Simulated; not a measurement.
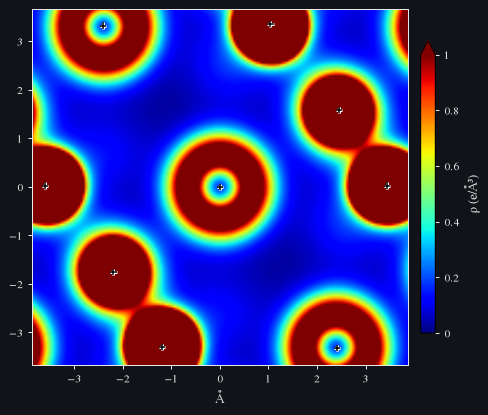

The valence pseudo-density on a plane through atoms (crosses mark nuclei in the plane).

Theory: DFT PBE, scalar-relativistic, plane waves, PAW.

Candidates:
A. TiO2, a = 3.80 Å, b = 3.80 Å, c = 9.70 Å, α = 90.00°, β = 90.00°, γ = 90.00°. Space group I4₁/amd; a cell that goes back to a database of computed crystals (as listed there, or changed since), not necessarily the ambient phase; computed without spin polarisation.
B. BaTiO3, a = 3.97 Å, b = 5.78 Å, c = 5.83 Å, α = 90.00°, β = 90.00°, γ = 90.00°. Space group Amm2; a cell that goes back to a database of computed crystals (as listed there, or changed since), not necessarily the ambient phase; computed without spin polarisation.
C. Ba6Ti5VO18 (cell with a defect), a = 7.06 Å, b = 7.06 Å, c = 9.15 Å, α = 74.73°, β = 74.73°, γ = 68.53°. Spin-polarised.

Question: Which system is this?

Answer: Candidate B: BaTiO3 on the (111) plane of the conventional cell, which holds Ba, Ti and O. Ti–O (1.85 Å): ρ at the midpoint is about 0.95 e/Å³. Ba–O (2.92 Å): ρ at the midpoint is about 0.16 e/Å³.

Wall times: PBE cell relaxation (2 runs, 5 to 6 atoms), 11 to 20 s each; PBE relaxation (30 atoms), 3.8 min. They ran on 8 threads of Arm Neoverse V1 or Arm Neoverse V2. Each time covers all that its run computed. The hosts were shared with other jobs. The program was a development build.
